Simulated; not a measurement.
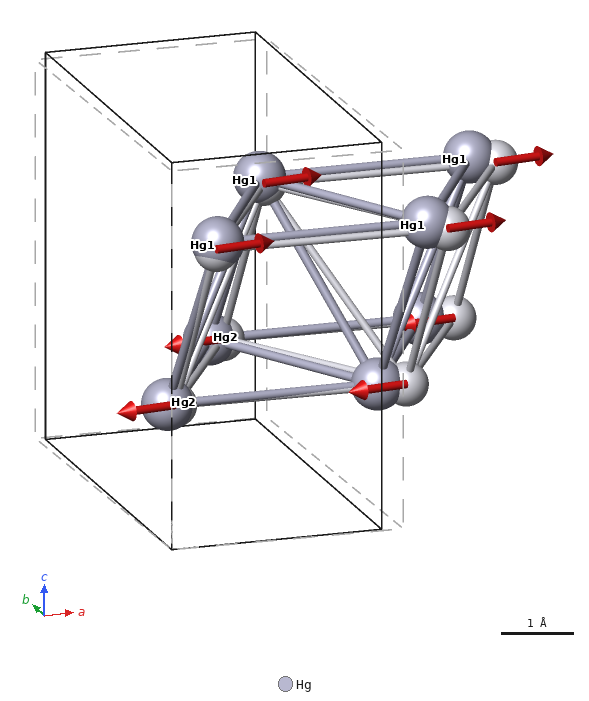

A symmetric starting cell of Hg, drawn pale, and a changed version of it, drawn solid. The red arrows show how the atoms are displaced (without the part that the change of the cell carries along), magnified 10 times. Besides, the cell is strained by +2.2 % along c, −1.2 % along [1 2 0], −9.2 % roughly along a (volume −8.3 %). A ball-and-stick model of the conventional cell (2 times the calculation's cell), repeated 2 × 1 × 1 with one cell outlined, seen slightly off an axis. Lengths and directions refer to the drawn axes.

Method: DFT PBE, scalar-relativistic, plane waves, PAW. (plane-wave cutoff 420 eV; k-point mesh 12 × 8 × 12; occupations gaussian; smearing width 0.05 eV; no spin polarisation)

**Describe the displacements and the computed response.**

Atoms are displaced by 0.09 Å relative to the cell: Hg2 0.09 Å roughly along −a. No relaxation follows. The starting cell wasn't computed here and needn't be at equilibrium, so the pressure needn't be due to the change alone. The pressure is 2.1 GPa (not all of it need come from the change, since the unchanged cell can be under pressure at this level too). The principal stresses (compression positive) are 2.8 GPa roughly along a, 2.2 GPa along [1 2 0], 1.2 GPa along c. The largest forces, 0.025 eV/Å, act on Hg1 and Hg2. Some distances before and after: Hg–Hg 3.413 → 3.116 Å, Hg–Hg 3.472 → 3.298 to 3.417 Å, Hg–Hg 3.446 → 3.326 to 3.540 Å, Hg–Hg 3.308 → 3.329 Å. The space group stays P2_1/m (No. 11).

Timing: the PBE single point behind this (2 atoms in its input) took 27 s on one thread (processor not recorded). The command was `dft run input.yaml --threads 1 --pin off --max-ram 1331MiB --backend cpu --events-out ev --progress --plain --runs-dir out`. The program was a development build.
